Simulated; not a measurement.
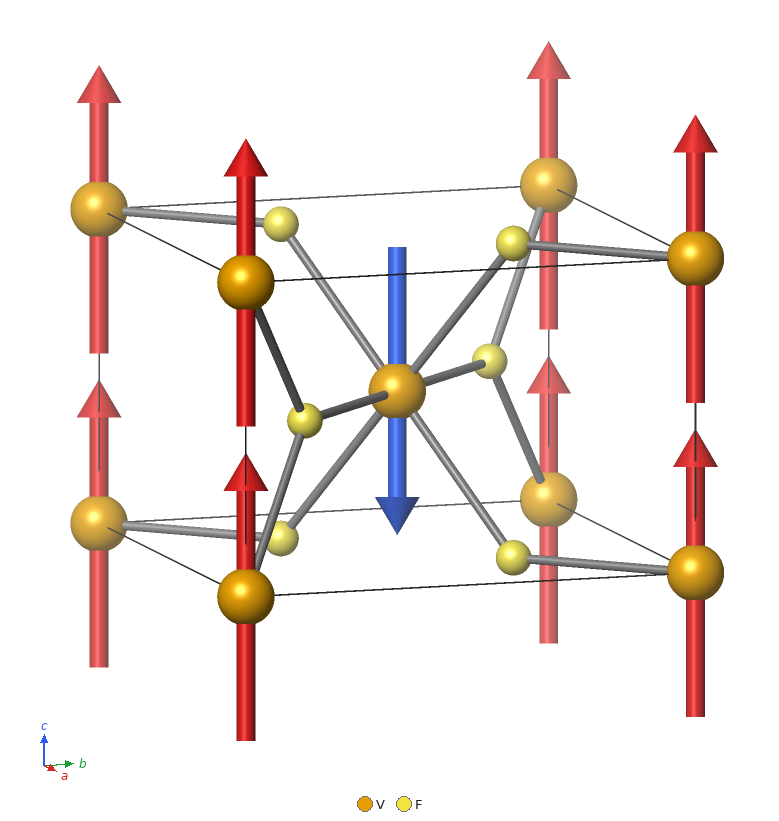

The crystal in a ball-and-stick representation, seen slightly off an axis. The simulation cell is outlined; an atom on or near a face, edge or corner is repeated at each equivalent position. Arrows are the site magnetic moments above 0.25 μB (those induced on non-metal atoms are left out); longer means larger, and red and blue are up and down (without spin-orbit coupling the axis itself is arbitrary).

This is one of several states within 2 meV/atom of each other for VF2. Calculation details: unnamed code, DFT, PAW plane waves, r2SCAN; cutoff 500 eV, the zone sampled with 5×5×7 points, Fermi-Dirac smearing of 0.1 eV, collinear spins.

### Describe the spin arrangement.

Antiferromagnetic (within this cell). Site moments: 1 V +2.3 μB and 1 V −2.3 μB. The net spin moment of the whole cell is 0.0 μB.

Provenance: a structure as deposited in the Crystallography Open Database; not relaxed. A calculation with the program used it as input.

Cost: the run behind this (6 atoms in its input) took 80 s on one thread (processor not recorded). The program was a development build.
